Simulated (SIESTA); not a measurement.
System: MoS₂, space group P1 (No. 1).

The given structure:
```
Mo S
1.0
     3.15991    0.00000    0.00000
     1.56752    2.75379    0.00000
     1.54022    0.83744    6.11188
Mo S
1 2
Direct
  0.00000 0.00000 0.00000
  0.58300 0.58300 0.25100
  0.75000 0.75000 0.75000
```

Method: DFT in numerical atomic orbitals with pseudopotentials, no spin polarisation; energies at scaled volumes of the given cell, shape and fractions fixed, counted from the fit's minimum, third-order Birch-Murnaghan fit (SIESTA 5.4.2). Level: PBE-libxc.

```
         setting                                                 value
          k mesh                                               10×10×5
     occupations                                           Fermi–Dirac
  smearing width                                               0.05 eV
      potentials  SG15 1.2, converted to PSML or PseudoDojo by element
program settings                          basis SZ, mesh cutoff 800 Ry
```

Describe the result: the energy against volume. The volume takes the values 16.66, 17.02, 17.37, 17.73, 18.08, 18.44, 18.79 Å³/atom.

A third-order Birch–Murnaghan fit gives V0 = 18.78 Å³/atom, B0 = 166 GPa and B′ = 4.2. The energy falls from 151 meV/atom at volume 16.66 Å³/atom to 0 meV/atom at 18.79 Å³/atom.

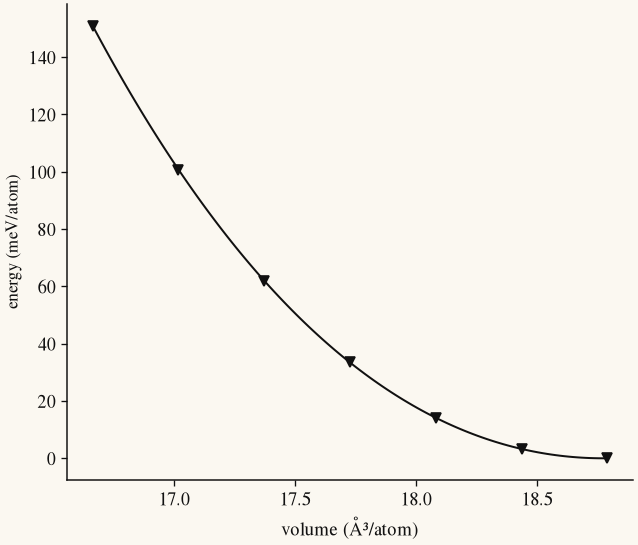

Limits of the calculation: basis without polarisation orbitals; the fit and the printed pressures may not fully agree, or the minimum may lie near the end of the range; the atomic fractions, and in a volume scan the shape, are frozen while scaling, which makes layered, chain and framework solids too stiff.

The PBE-libxc equation of state behind this (3 atoms in its input) needed 48 s of wall time on one thread of Intel Xeon 6975P-C (Granite Rapids). The host was shared with other jobs.
